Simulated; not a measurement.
System: Ga3Ni2.

Input file:

```
crystal:
  lattice:
    - [4.0499987506, 0.0, 0.0]
    - [-2.0249993753, 3.5074018033, 0.0]
    - [0.0, 0.0, 4.89]
  atoms:
    - { symbol: Ga, position: [0.0, 0.0, 0.0] }
    - { symbol: Ga, position: [0.3333333333, 0.6666666667, 0.625] }
    - { symbol: Ga, position: [0.6666666667, 0.3333333333, 0.375] }
    - { symbol: Ni, position: [0.3333333333, 0.6666666667, 0.138] }
    - { symbol: Ni, position: [0.6666666667, 0.3333333333, 0.862] }
basis:
  ecutwfc: 420
kpoints:
  mp_grid: { grid: [12, 12, 8] }
hamiltonian:
  xc: pbesol
scf:
  occupations: { method: gaussian, width: 0.1 }
output:
  forces: true
  stress: true
  eigenvalues: true
  write_density: true
  write_potential: true
  elf: true
  volumetric_format: npy
relax:
  adjacent_minimum: "off"
  f_tol: 0.01
  max_steps: 40
```

Run with:

```sh
dft run input.yaml --threads 1 --pin off --max-ram 2560MiB --backend cpu --events-out ev --progress --plain --runs-dir out
```

Below, planes, directions and counts refer to the conventional cell (a = 4.05 Å, b = 4.05 Å, c = 4.89 Å, α = 90.00°, β = 90.00°, γ = 120.00°).

The fields are those of the run's last geometry, not of the input's.

Space group P-3m1; computed pressure about −4 GPa in this cell; computed without spin polarisation.

The calculation used DFT PBEsol, scalar-relativistic, plane waves, PAW.

What will maps of the valence pseudo-density and electron localisation function show?

Ga–Ni (2.44 Å): the density is about 0.38 e/Å³ at the midpoint; the ELF is about 0.40 at the midpoint.

Does the calculation give a band gap?

It has no gap at the Fermi level in this calculation.

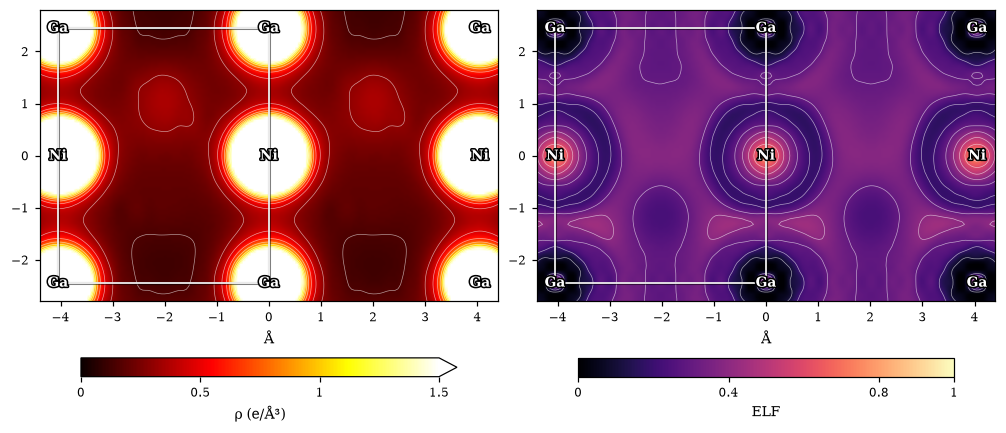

Computed valence pseudo-density and electron localisation function on the (100) plane of the conventional cell, in this order. 

In a PAW calculation such maps are meaningful between the atoms, not at the nuclei.

The PBEsol relaxation behind this (5 atoms in its input) needed 3.4 min (wall time) on one thread of Arm Neoverse N1, with a peak memory of 0.57 GiB. The host was shared, so the time is rough. The program was a development build.
